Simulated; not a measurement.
Take the following structure.

```xyz
4
Lattice="4.7660 0.0000 0.0000 0.0000 4.7660 0.0000 0.0000 0.0000 5.8610" Properties=species:S:1:pos:R:3 pbc="T T T"
In    0.0000    0.0000    0.0000
P     2.3830    0.0000    1.4652
In    2.3830    2.3830    2.9305
P     0.0000    2.3830    4.3957
```

Characterise the structure given above.

Chemical formula InP. It is body-centred tetragonal, space group I-4m2 (No. 119). It has 4 atoms to the cell (2 In, 2 P). The polyhedra are InP4 tetrahedra; they share corners. Each In atom has four P in a distorted tetrahedral arrangement at 2.80 Å around it. About every P there are four In in a distorted tetrahedral arrangement at 2.80 Å. The bonds build a three-dimensional framework.

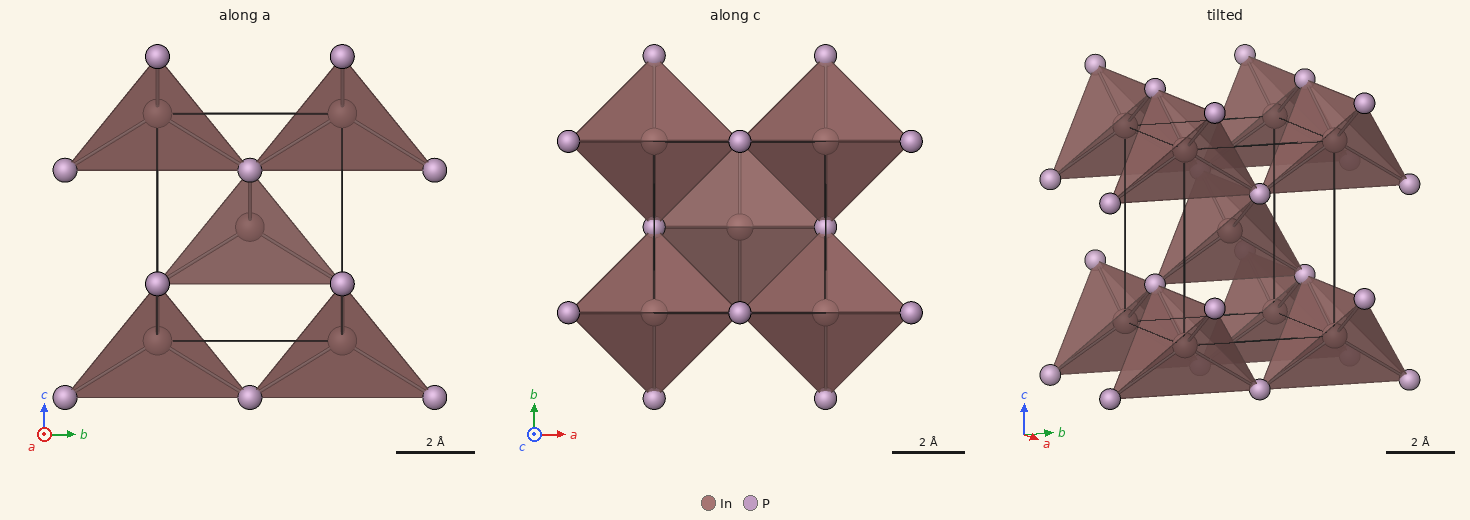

A polyhedral rendering, viewed along the a axis, along the c axis and slightly off an axis. Atoms at the boundary of the conventional unit cell (the box) are drawn once for each face, edge or corner they touch. Some neighbours outside the box are added. Colours: indium brown, phosphorus pink.

It goes back to a structure as deposited in the Crystallography Open Database. The cell was then strained or its atoms displaced on purpose. A calculation with the program used it as input.

At this level of theory the run's own cell isn't at rest (stretched, at -8 GPa), so its distances can differ from those at equilibrium, the more so the softer the solid.

The PBE single point behind this (2 atoms in its input) needed 2.5 s on one thread of Intel Xeon 6975P-C (Granite Rapids), with a peak memory of 0.39 GiB. The command was `dft run input.yaml --threads 1 --pin off --max-ram 2560MiB --backend cpu --events-out ev --progress --plain --runs-dir out`. The host was shared, and the program was a development build.
